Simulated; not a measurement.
# Calculations on YTe

**1. Vibrations**

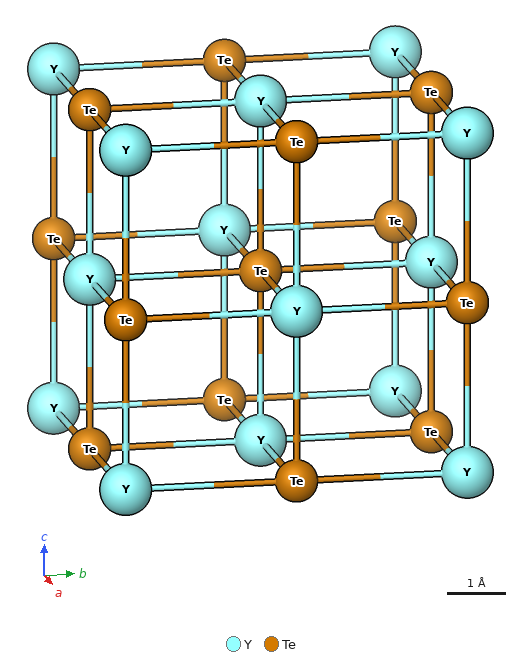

Phonons of crystalline YTe, at the zone centre. Style: ball-and-stick. Shown: the conventional cell (4 times the calculation's cell), slightly off an axis. Lengths and directions refer to the drawn axes.

Computed with DFT PBEsol, scalar-relativistic, plane waves, PAW. Settings: plane-wave cutoff 420 eV; k-point mesh 12 × 12 × 12; occupations fermi dirac; smearing width 0.15 eV; no spin polarisation.

The frequencies depend somewhat on the k-mesh and the smearing.

Which optical modes does it have, at what frequencies, and is it stable there?

Answer. The calculation's cell holds 2 atoms, so there are 3 optical modes, in 1 level. The optical modes span T₁u. No level is unstable.

```json
{"level": "1", "symmetry": "T₁u", "frequency (cm⁻¹)": "175", "activity": "infrared-active"}
```

In this calculation the crystal has no gap, so free carriers would screen its infrared response.

The displacement patterns (one member of each degenerate set):

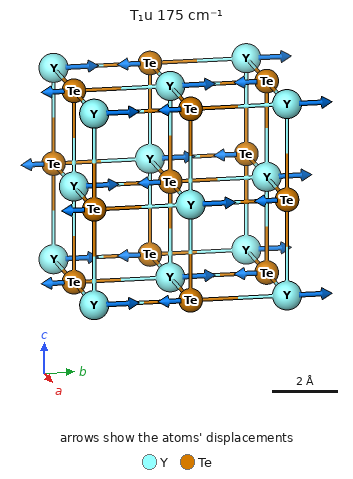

**2. One mode**

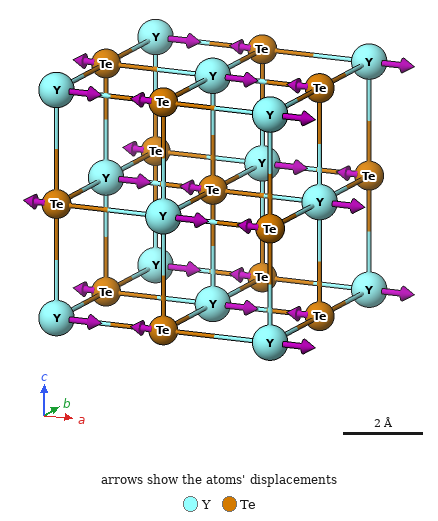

One vibrational mode of a crystal of YTe relaxed at 3 GPa at the zone centre. The purple arrows give the relative displacements of the atoms. The picture is a ball-and-stick view of the conventional cell (4 times the calculation's cell), seen slightly off an axis. Lengths and directions refer to the drawn axes.

Computed with DFT PBEsol, scalar-relativistic, plane waves, PAW.

The input:
```yaml
crystal:
  lattice:
    - [0.0, 3.0012057709, 3.0012057709]
    - [3.0012057709, 0.0, 3.0012057709]
    - [3.0012057709, 3.0012057709, 0.0]
  atoms:
    - { symbol: "Y", position: [0.0, 0.0, 0.0] }
    - { symbol: Te, position: [0.5, 0.5, 0.5] }
basis:
  ecutwfc: 420
kpoints:
  mp_grid: { grid: [12, 12, 12] }
hamiltonian:
  xc: pbesol
scf:
  occupations: { method: fermi_dirac, width: 0.15 }
output:
  eigenvalues: true
phonons:
  method: dfpt
  eigenvectors: true
```

Run as
```bash
dft run input.yaml --threads 1 --pin off --max-ram 3072MiB --backend cpu --events-out ev --progress --plain --runs-dir out
```

The frequencies depend somewhat on the k-mesh and the smearing.

Describe the mode and give its frequency.

This is the T₁u mode (triply degenerate; one member of the set is drawn) at 189 cm⁻¹, the only optical level, infrared-active by symmetry. The Y sublattice moves against the Te sublattice, along a; it stretches short Te–Y bonds (3.00 Å); the kinetic energy is shared as Y 59 %, Te 41 %. In this calculation the crystal has no gap, so free carriers would screen its infrared response.

**3. One mode**

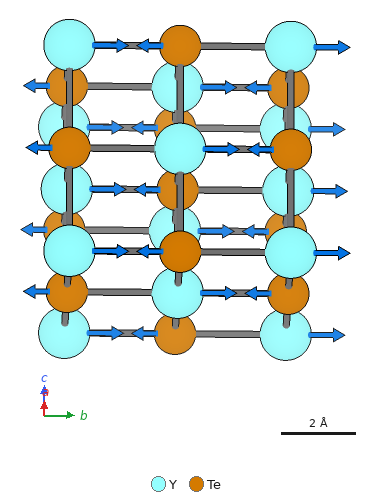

One vibrational mode of crystalline YTe at 0.98 times its rest volume at the zone centre. Displacements are drawn as blue arrows; their common scale and sign are arbitrary. Style: ball-and-stick. Shown: the conventional cell (4 times the calculation's cell), from a free direction. Lengths and directions refer to the drawn axes.

Method: DFT PBEsol, scalar-relativistic, plane waves, PAW.

Input
```yaml
crystal:
  lattice:
    - [0.0, 3.0216926158, 3.0216926158]
    - [3.0216926158, 0.0, 3.0216926158]
    - [3.0216926158, 3.0216926158, 0.0]
  atoms:
    - { symbol: "Y", position: [0.0, 0.0, 0.0] }
    - { symbol: Te, position: [0.5, 0.5, 0.5] }
basis:
  ecutwfc: 420
kpoints:
  mp_grid: { grid: [12, 12, 12] }
hamiltonian:
  xc: pbesol
scf:
  occupations: { method: fermi_dirac, width: 0.15 }
output:
  eigenvalues: true
phonons:
  method: dfpt
  eigenvectors: true
```

Launched with:
```bash
dft run input.yaml --threads 1 --pin off --max-ram 3072MiB --backend cpu --events-out ev --progress --plain --runs-dir out
```

The frequencies depend somewhat on the k-mesh and the smearing.

Q: What mode is this, and where does it lie in the spectrum?

A: This is the T₁u mode (triply degenerate; one member of the set is drawn) at 22.6 meV, the only optical level, infrared-active by symmetry. The Y sublattice moves against the Te sublattice, along b; it stretches short Te–Y bonds (3.02 Å); the kinetic energy is shared as Y 59 %, Te 41 %. In this calculation the crystal has no gap, so free carriers would screen its infrared response.

**4. Softest mode**

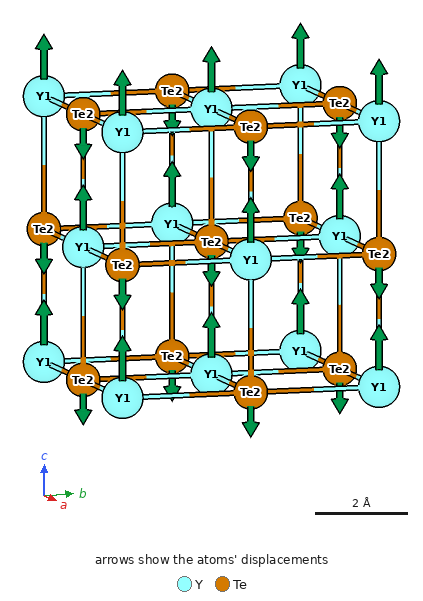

The lowest optical mode of a crystal of YTe relaxed at 10 GPa, space group Fm-3m (No. 225), at the zone centre. Displacements are drawn as green arrows; their common scale and sign are arbitrary. A ball-and-stick model of the conventional cell (4 times the calculation's cell), seen slightly off an axis. Lengths and directions refer to the drawn axes.

Theory: DFT PBEsol, scalar-relativistic, plane waves, PAW. Set-up: plane-wave cutoff 420 eV; k-point mesh 12 × 12 × 12; occupations fermi dirac; smearing width 0.15 eV; target pressure 10 GPa; no spin polarisation.

The frequencies depend somewhat on the k-mesh and the smearing.

Is the structure stable against all modes at this point?

Yes: this softest mode has a real frequency, and so have all others here. That speaks for this wave vector alone: the rest of the zone isn't judged here. This is the T₁u mode (triply degenerate; one member of the set is drawn) at 216 cm⁻¹, the only optical level, infrared-active by symmetry. The Y sublattice moves against the Te sublattice, along c; it stretches short Te–Y bonds (2.93 Å); the kinetic energy is shared as Y 59 %, Te 41 %. In this calculation the crystal has no gap, so free carriers would screen its infrared response.

**5. Softest mode**

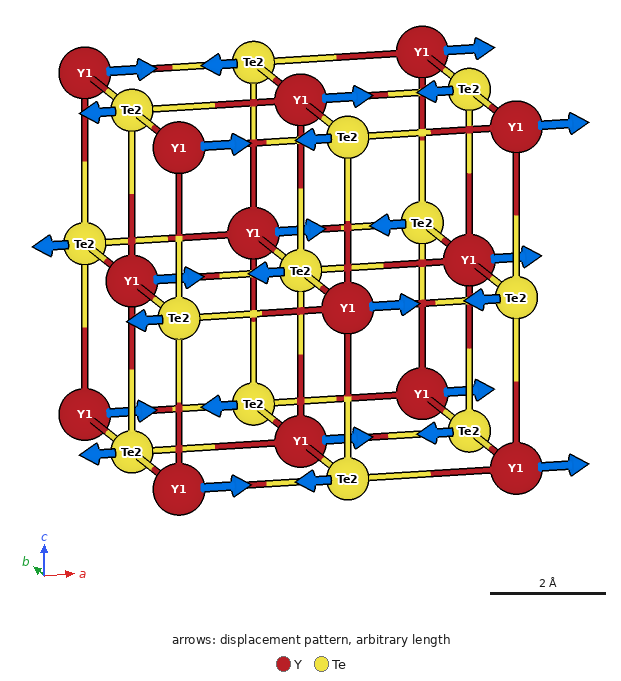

The lowest optical mode of solid YTe at 1.02 times its rest volume, space group Fm-3m (No. 225), at the zone centre. The blue arrows give the relative displacements of the atoms. A ball-and-stick model of the conventional cell (4 times the calculation's cell), seen slightly off an axis. Lengths and directions refer to the drawn axes.

Computed with an electronic-structure code, DFT PBEsol, scalar-relativistic, plane waves, PAW.

Input file:
```yaml
crystal:
  lattice:
    - [0.0, 3.0622570887, 3.0622570887]
    - [3.0622570887, 0.0, 3.0622570887]
    - [3.0622570887, 3.0622570887, 0.0]
  atoms:
    - { symbol: "Y", position: [0.0, 0.0, 0.0] }
    - { symbol: Te, position: [0.5, 0.5, 0.5] }
basis:
  ecutwfc: 420
kpoints:
  mp_grid: { grid: [12, 12, 12] }
hamiltonian:
  xc: pbesol
scf:
  occupations: { method: fermi_dirac, width: 0.15 }
output:
  eigenvalues: true
phonons:
  method: dfpt
  eigenvectors: true
```

Run as
```bash
dft run input.yaml --threads 1 --pin off --max-ram 3072MiB --backend cpu --events-out ev --progress --plain --runs-dir out
```

The frequencies depend somewhat on the k-mesh and the smearing.

Is this crystal at a minimum with respect to the drawn distortion?

Answer. Yes: this softest mode has a real frequency, and so have all others here. That speaks for this wave vector alone: the rest of the zone isn't judged here. This is the T₁u mode (triply degenerate; one member of the set is drawn) at 20.8 meV, the only optical level, infrared-active by symmetry. The Y sublattice moves against the Te sublattice, along a; it stretches short Te–Y bonds (3.06 Å); the kinetic energy is shared as Y 59 %, Te 41 %. In this calculation the crystal has no gap, so free carriers would screen its infrared response.

Run times: 5 timed runs behind this (PBEsol phonon) took 40 to 53 s of wall time each (median 45 s), on one thread of Arm Neoverse V1 or Arm Neoverse V2. The hosts were shared with other jobs. The program was a development build.
